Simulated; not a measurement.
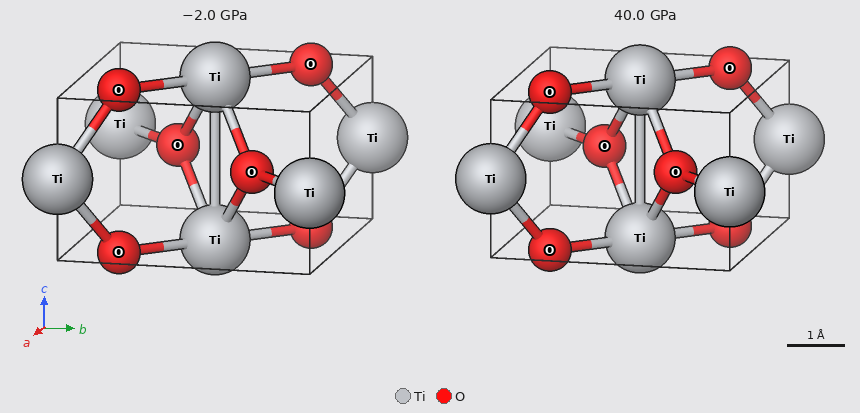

Solid TiO2 (set up in P4_2/mnm), relaxed (cell and atoms) at several target pressures. The picture shows the first and the last member. Style: ball-and-stick. Shown: the cell of the calculation, slightly off an axis.

Computed with an electronic-structure code: DFT r2SCAN, scalar-relativistic, plane waves, PAW. (plane-wave cutoff 500 eV; k-point mesh 6 × 6 × 10; occupations gaussian; smearing width 0.02 eV; no spin polarisation; cell and atoms relaxed; force threshold 0.008 eV/Å)

| pressure (GPa) | volume (Å³/atom) | a (Å) | c (Å) | band gap (eV) |
| --- | --- | --- | --- | --- |
| −2.0 | 10.494 | 4.613 | 2.959 | 2.21 |
| 0.0 | 10.402 | 4.596 | 2.954 | 2.22 |
| 2.0 | 10.314 | 4.581 | 2.948 | 2.23 |
| 5.0 | ? | ? | ? | ? |
| 10.0 | 9.999 | 4.524 | 2.931 | 2.27 |
| 20.0 | 9.671 | 4.466 | 2.910 | 2.33 |
| 40.0 | 9.151 | 4.372 | 2.873 | 2.45 |

**Fill in the missing row.**

Murnaghan's form V = V₀(1 + B′P/B₀)^(−1/B′), with V₀ = 10.402 Å³ from the row at zero pressure, fits the other rows with B₀ = 232 GPa and B′ = 4.41 (largest miss 0.002 Å³). At 5.0 GPa it gives 10.402 × (1 + 4.41 × 5.0/232)^(−1/4.41) = 10.190 Å³ per atom. The calculation gives 10.190 Å³/atom (a = 4.559 Å, c = 2.942 Å). The estimate is right to the digits shown. For the gap a parabola through the rows 0.0, 2.0, 10.0 gives 2.25 eV, and the calculation 2.24 eV (semilocal gaps, lower than measured ones as a rule). From the first member to the last: O–Ti 1.989 → 1.866 Å, Ti–Ti 2.959 → 2.873 Å, O–Ti 1.951 → 1.888 Å.

The whole series:

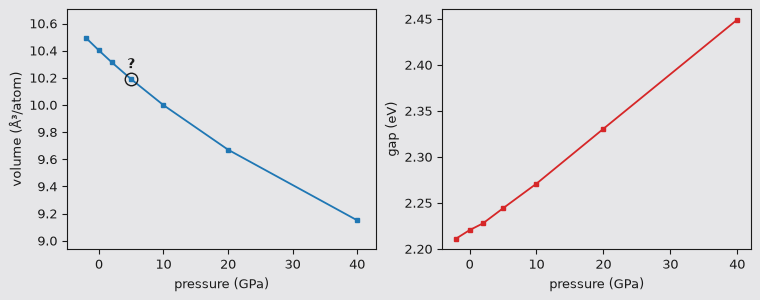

Time and hardware: 7 of the runs behind this (inputs of 6 atoms) needed 57 to 83 s of wall time each (median 77 s), on one thread of Arm Neoverse V1. For example: r2SCAN cell relaxation, 79 s. Launch command: `dft run input.yaml --threads 1 --pin off --max-ram 2560MiB --backend cpu --events-out ev --progress --plain --runs-dir out`. The hosts were shared with other jobs. The program was a development build.
